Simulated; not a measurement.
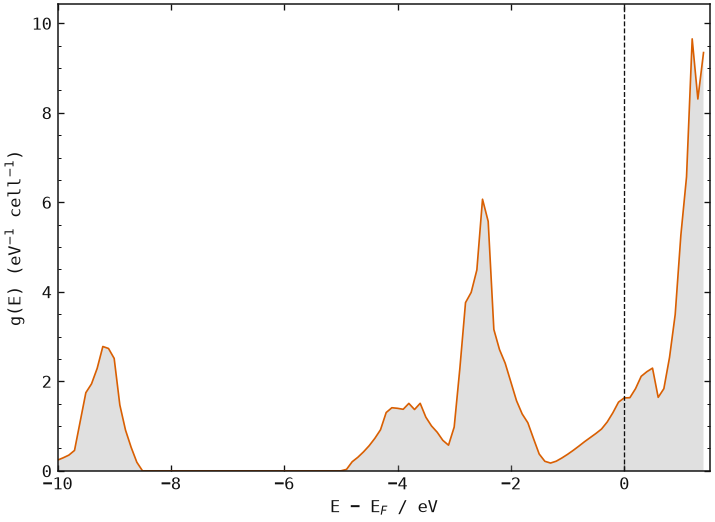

Density of states. Energies are counted from the Fermi level.

The material is rocksalt ThSb, space group Fm-3m, 2 atoms in the primitive cell; cubic a = 6.318 Å.

Computed with an electronic-structure code: PBE, built-in PAW, no spin polarisation, no spin-orbit coupling, 7×7×7 k mesh in the self-consistent step, 420 eV cutoff, Fermi-Dirac smearing of 0.05 eV.

### What is the density of states at the Fermi level?

It is a metal. The density of states at the Fermi level is about 1.6 per eV and cell (mean within 0.25 eV), or 0.79 per atom.

The density of states comes from the program's own step for it, whose mesh and broadening can differ from those of the self-consistent step. Spin-orbit coupling is left out, which matters for Th and Sb. The k mesh is thin for a metal, so its Fermi level is uncertain.

The run behind this (2 atoms in its input) took 1.8 s (wall time) on 2 threads of Arm Neoverse V2, with a peak memory of 0.34 GiB. The host was shared, so the time is rough. The program was a development build.
